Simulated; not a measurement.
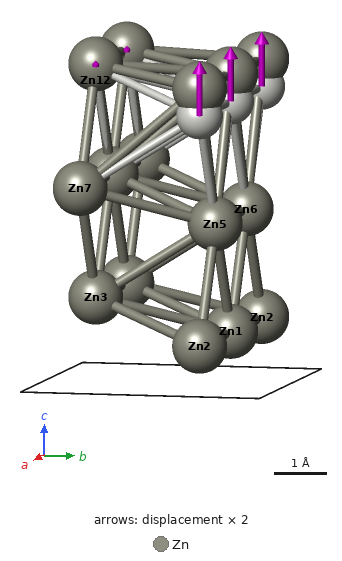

This is a constrained relaxation of a slab of composition Zn (cut from the P6_3/mmc phase). The starting structure is drawn faded, the final one solid; purple arrows show the displacements, magnified 2 times.

The picture is a ball-and-stick view of the cell of the calculation, outlined in the plane, without the vacuum, seen slightly off an axis.

Case: clean slab, lower planes held. The slab is the (1 0 0) face of Zn. 6 atoms are held fixed.

Theory: DFT PBE+D3(BJ), scalar-relativistic, plane waves, PAW. Settings: plane-wave cutoff 420 eV; k-point mesh 4 × 4 × 1; occupations gaussian; smearing width 0.1 eV; no spin polarisation; dipole correction; atoms relaxed in a fixed cell; force threshold 0.03 eV/Å; at most 70 steps.

Question: What did the optimiser do to the structure, and how much energy did it gain?

Answer: The largest moves, 0.54 Å, are those of Zn atoms. The lattice vectors keep their values. Near-neighbour distances that change, for instance: Zn–Zn 2.618 → 3.097 Å, Zn–Zn 2.838 → 3.146 Å, Zn–Zn 2.838 → 2.749 Å, Zn–Zn 2.618 → 2.654 Å. Bond angles that change, for instance: Zn–Zn–Zn 149.1° → 168.4°, Zn–Zn–Zn 115.6° → 121.8°. Over 4 accepted moves (5 points after the start) the energy falls by 0.340 eV per cell of the calculation. The largest force component left free by the constraints goes from 0.79 to 0.0083 eV/Å. 1 step only repeated the SCF at the same geometry.

Time and hardware: a run of the PBE+D3(BJ) relaxation behind this (12 atoms in its input) took 66 s (wall time) on 4 threads of Arm Neoverse V2, with a peak memory of 1.3 GiB. The command was `dft run input.yaml --threads 4 --pin off --max-ram 10240MiB --backend cpu --events-out ev --progress --plain --runs-dir out`. The host was shared with other jobs. The program was a development build.
